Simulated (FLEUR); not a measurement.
# TiAu: 7 runs along one coordinate

System: TiAu (Pm-3m, 2 atoms in the cell).
Method: Kohn-Sham DFT of a periodic cell, PBE, all-electron, no spin polarisation (FLEUR MaX-R8.1 (later development tree)).

The 7 runs differ only in the geometry, by an even scaling of the cell at fixed fractional positions. The structure derives from an entry of the Crystallography Open Database.

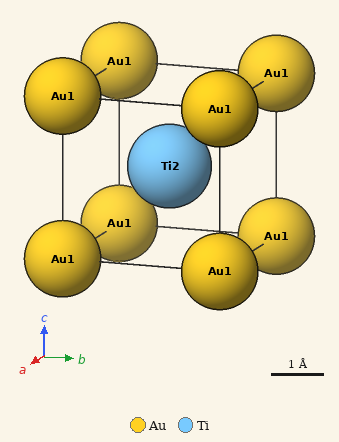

Figure 1. The structure of run 4 (spheres-only view of the cell of the calculation, seen slightly off an axis; atoms are numbered from 1 in the order of the input).

## Input of run 4
```
<?xml version="1.0" encoding="UTF-8" standalone="no"?>
<fleurInput fleurInputVersion="0.39">
   <comment>
      TiAu                                                                                                
   </comment>
   <calculationSetup>
      <cutoffs Kmax="4.1" Gmax="12.7" GmaxXC="12.7" numbands="0"/>
      <scfLoop itmax="60" minDistance="0.00001" maxIterBroyd="15" imix="Anderson" alpha="0.05" precondParam="0.0" spinf="2.0" sdNocoIR="T"/>
      <coreElectrons ctail="T" frcor="F" kcrel="0" coretail_lmax="0"/>
      <xcFunctional name="pbe" relativisticCorrections="F"/>
      <magnetism jspins="1"/>
      <soc l_soc="F" theta="0.0" phi="0.0" spav="F"/>
      <expertModes spex="0" secvar="F"/>
      <geometryOptimization l_f="T" forcealpha="1.0" forcemix="BFGS" epsdisp="0.0005" epsforce="0.0002"/>
      <ldaU l_linMix="F" mixParam="0.05" spinf="1.0"/>
   </calculationSetup>
   <cell>
      <bzIntegration valenceElectrons="31.0" mode="hist" fermiSmearingEnergy="0.00183747">
         <kPointListSelection listName="default-1"/>
         <!-- k-points included here -->
         <xi:include xmlns:xi="http://www.w3.org/2001/XInclude" href="kpts.xml"> </xi:include>
      </bzIntegration>
      <!-- symmetry operations included here -->
      <xi:include xmlns:xi="http://www.w3.org/2001/XInclude" href="sym.xml"> </xi:include>
      <bulkLattice scale="1.0">
         <bravaisMatrix>
            <row-1>    6.1491688094483994     0.0000000000000000     0.0000000000000000</row-1>
            <row-2>    0.0000000000000000     6.1491688094483994     0.0000000000000000</row-2>
            <row-3>    0.0000000000000000     0.0000000000000000     6.1491688094483994</row-3>
         </bravaisMatrix>
      </bulkLattice>
   </cell>
   <atomSpecies>
      <species name="Gold (Au)" element="Au" atomicNumber="79">
         <mtSphere radius="2.39" gridPoints="817" logIncrement="0.016"/>
         <atomicCutoffs lmax="10" lnonsphr="8"/>
         <electronConfig flipSpins="F">
            <coreConfig>(1s1/2) (2s1/2) (2p1/2) (2p3/2) (3s1/2) (3p1/2) (3p3/2) (4s1/2) (3d3/2) (3d5/2) (4p1/2) (4p3/2) (4d3/2) (4d5/2) (4f5/2) (4f7/2)</coreConfig>
            <valenceConfig>(5s1/2) (5p1/2) (5p3/2) (6s1/2) (5d3/2) (5d5/2)</valenceConfig>
            <stateOccupation state="(6s1/2)" spinUp="0.500000" spinDown="0.500000"/>
         </electronConfig>
         <energyParameters s="6" p="6" d="5" f="5"/>
         <lo type="SCLO" l="0" n="5" eDeriv="0"/>
         <lo type="SCLO" l="1" n="5" eDeriv="0"/>
         <lo type="SCLO" l="1" n="5" eDeriv="1"/>
         <lo type="SCLO" l="2" n="5" eDeriv="2"/>
         <lo type="SCLO" l="3" n="5" eDeriv="2"/>
      </species>
      <species name="Titanium (Ti)" element="Ti" atomicNumber="22">
         <mtSphere radius="2.39" gridPoints="817" logIncrement="0.015"/>
         <atomicCutoffs lmax="10" lnonsphr="8"/>
         <electronConfig flipSpins="F">
            <coreConfig>(1s1/2) (2s1/2) (2p1/2) (2p3/2)</coreConfig>
            <valenceConfig>(3s1/2) (3p1/2) (3p3/2) (4s1/2) (3d3/2) (3d5/2)</valenceConfig>
            <stateOccupation state="(3d3/2)" spinUp="0.400000" spinDown="0.400000"/>
            <stateOccupation state="(3d5/2)" spinUp="0.600000" spinDown="0.600000"/>
         </electronConfig>
         <energyParameters s="4" p="4" d="3" f="4"/>
         <lo type="SCLO" l="0" n="3" eDeriv="0"/>
         <lo type="SCLO" l="1" n="3" eDeriv="0"/>
         <lo type="SCLO" l="1" n="3" eDeriv="1"/>
         <lo type="SCLO" l="2" n="3" eDeriv="2"/>
         <lo type="SCLO" l="3" n="4" eDeriv="2"/>
      </species>
   </atomSpecies>
   <atomGroups>
      <atomGroup species="Gold (Au)">
         <relPos label="                   1">.0000000000 .0000000000 .0000000000</relPos>
         <force calculate="T" relaxXYZ="TTT"/>
      </atomGroup>
      <atomGroup species="Titanium (Ti)">
         <relPos label="                   2">1.000/2.000 1.000/2.000 1.000/2.000</relPos>
         <force calculate="T" relaxXYZ="TTT"/>
      </atomGroup>
   </atomGroups>
   <output dos="F" band="F" slice="F">
      <checks vchk="F" cdinf="F"/>
      <bandDOS minEnergy="-.5*Htr" maxEnergy="0.5*Htr" sigma="0.015" storeEVData="T"/>
      <vacuumDOS vacdos="F" integ="F" star="F" nstars="0" locx1="0.0" locy1="0.0" locx2="0.0" locy2="0.0" nstm="0" tworkf="0.0"/>
      <unfoldingBand unfoldBand="F" supercellX="1" supercellY="1" supercellZ="1"/>
      <plotting iplot="0" polar="F">
         <plot TwoD="T" vec1="  1.0  0.0  0.0" vec2="  0.0  1.0  0.0" vec3="  0.0  0.0  1.0" zero="  0.0  0.0  0.0" file="plot"/>
      </plotting>
      <chargeDensitySlicing numkpt="0" minEigenval="0.0" maxEigenval="0.0" nnne="0" pallst="F"/>
      <specialOutput eonly="F"/>
      <moessbauerParams electricFieldGradient="T" isomerShift="T" coreHyperfine="T" valenceHyperfine="T"/>
      <magneticCircularDichroism mcd="F" energyLo="-10.0" energyUp="0.0"/>
   </output>
  <!-- We include the file relax.xml here to enable relaxations (see documentation) -->
  <xi:include xmlns:xi="http://www.w3.org/2001/XInclude" href="relax.xml"> <xi:fallback/> </xi:include>
</fleurInput>
```

Command:
```bash
inpgen -f crystal.txt -profile fastHighL; fleur_MPI
```

Run 6 has the same physical settings and fractional positions; its lattice vectors (Å) are:
```
   3.296821    0.000000    0.000000
   0.000000    3.296821    0.000000
   0.000000    0.000000    3.296821
```

## Results, with one run withheld

| run | volume per atom (Å³) | free energy per atom, from the lowest run given (meV) |
| --- | --- | --- |
| 1 | 16.194 | 40.02 |
| 2 | 16.538 | 19.02 |
| 3 | 16.883 | 6.12 |
| 4 | 17.228 | 0.00 |
| 5 | 17.572 | 0.43 |
| 6 | 17.917 | ? |
| 7 | 18.261 | 17.48 |

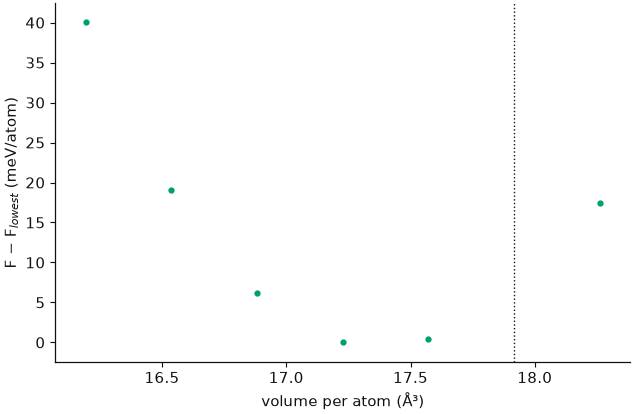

Figure 2. Free energy per atom of the runs given; the dotted line marks run 6.

What should run 6 give?

A cubic polynomial in V^(−2/3) (the Birch–Murnaghan form), fitted to the 6 runs given, misses them by at most 0.09 meV per atom. With x = V^(−2/3) − 0.15072 Å⁻², it reads F = 1.6443 + 2597.6 x + 7.829e+05 x² + 1.6786e+06 x³ (meV per atom). At run 6 it gives 6.43 meV per atom, and the run itself gives 6.48. The fit has its minimum at 17.378 Å³ per atom, where V d²F/dV² gives 141 GPa: the bulk modulus at this level, since symmetry fixes the shape and the positions.

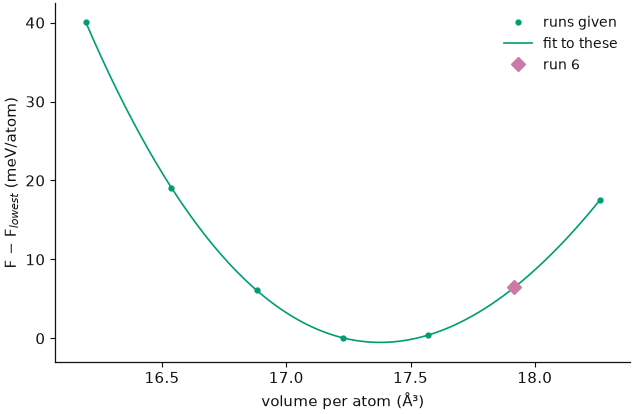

Figure 3. The fit and the withheld run.

## Output (run 6)
```
Welcome to FLEUR        (www.flapw.de)
      MaX-Release 8.1          (www.max-centre.eu)

 ========== k-point set info ==========
 Selected k-point list: default-1
 k-point list type: mesh
 8 x 8 x 8
 Number of k points: 35

 ------------Calculation Setup---------------------------
 Number of MPI-tasks      :            1
 Number of PE/node        :            1
 Number of OMP-threads    :            1
 Most efficient MPI parallelization for:
           1           5           7          35
 Additional eigenvalue parallelization possible
 Number of basis functions:          370
 Approximate size of matrices (H+S) per k-point:         0.002 GB
 --------------------------------------------------------

 Iteration:     1   Distance:      18.83594027 me/bohr^3

 Iteration:     2   Distance:      15.00951888 me/bohr^3

 Iteration:     3   Distance:       7.89739184 me/bohr^3

 Iteration:     4   Distance:       5.61811344 me/bohr^3

 Iteration:     5   Distance:       3.93667573 me/bohr^3

 Iteration:     6   Distance:       2.36539152 me/bohr^3

 Iteration:     7   Distance:       1.95480616 me/bohr^3

 Iteration:     8   Distance:       0.31109874 me/bohr^3

 Iteration:     9   Distance:       0.14844113 me/bohr^3

 Iteration:    10   Distance:       0.03004693 me/bohr^3

 Iteration:    11   Distance:       0.02034632 me/bohr^3

 Iteration:    12   Distance:       0.00367023 me/bohr^3

 Iteration:    13   Distance:       0.00321542 me/bohr^3

 Iteration:    14   Distance:       0.00011390 me/bohr^3

 Iteration:    15   Distance:       0.00005377 me/bohr^3

 Iteration:    16   Distance:       0.00004128 me/bohr^3

 Iteration:    17   Distance:       0.00002141 me/bohr^3

 Iteration:    18   Distance:       0.00000925 me/bohr^3

 ********************************************************************
 Run finished successfully
 Stop message:
   all done
 ********************************************************************
```

Notes: Spin–orbit coupling is left out, which matters for Au.

Wall time of the runs with 2 atoms in the input: PBE equation of state (6 runs), 32 to 39 s each; PBE single point, 64 s. They ran on one thread of Arm Neoverse V1. Each time covers all that its run computed. The hosts were shared with other jobs.
